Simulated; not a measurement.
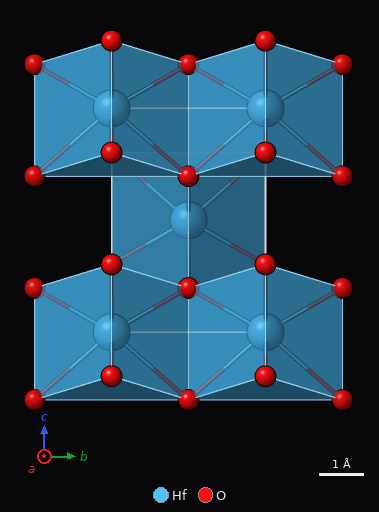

Starting structure of a crystal of HfO$_{2}$ (set up in P4_2/nmc) (coarse preliminary run). The picture is a polyhedral view of the cell of the calculation, seen along the a axis.

Method: DFT PBE, scalar-relativistic, plane waves, PAW.

Input file:
```yaml
crystal:
  lattice:
    - [3.55801933, 0.0, 0.0]
    - [0.0, 3.55801933, 0.0]
    - [0.0, 0.0, 5.17186121]
  atoms:
    - { symbol: Hf, position: [0.5, 0.5, 0.5] }
    - { symbol: Hf, position: [0.0, 0.0, 0.0] }
    - { symbol: O, position: [0.0, 0.5, 0.69720788] }
    - { symbol: O, position: [0.5, 0.0, 0.80279212] }
    - { symbol: O, position: [0.5, 0.0, 0.30279212] }
    - { symbol: O, position: [0.0, 0.5, 0.19720788] }
basis:
  ecutwfc: 420
kpoints:
  mp_grid: { grid: [6, 6, 4] }
hamiltonian:
  xc: pbe
scf:
  occupations: { method: gaussian, width: 0.1 }
output:
  forces: true
  stress: true
  eigenvalues: true
relax:
  adjacent_minimum: "off"
  f_tol: 0.05
  max_steps: 80
  cell: { stress_tol: 0.5 }
```

Command:
```bash
dft run input.yaml --threads 2 --pin off --max-ram 5120MiB --backend cpu --events-out ev --progress --plain --runs-dir out
```

Question: Predict the outcome.

Answer: The largest moves relative to the cell, 0.012 Å, are those of O3, O4, O5 and O6. O4 goes along +c. Hf stays in place. The volume changes by +4.1 %, with a = b 3.558 → 3.603 Å (+1.3 %), c 5.172 → 5.251 Å (+1.5 %). Near-neighbour distances that change, for instance: Hf1–O4 2.370 → 2.410 Å, Hf1–O3 2.051 → 2.072 Å. The space group stays P4_2/nmc (No. 137). Over 2 accepted moves (3 points after the start) the energy falls by 13.3 meV per atom. The largest force component goes from 0.14 to 0.026 eV/Å. The pressure goes from 10.01 to 0.23 GPa. At 1 point the geometry stayed and the basis and grid were re-selected for the new cell (energy shift of 2.6 meV per atom at most each time). Cost: 6.9 s on 2 threads of Intel(R) Xeon(R) 6975P-C (Granite Rapids), on a shared host, peak memory 0.47 GiB.

The end point in the same view:

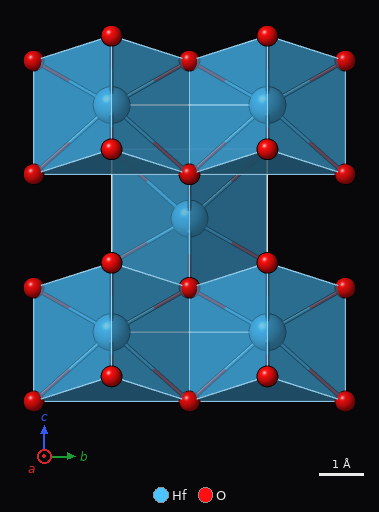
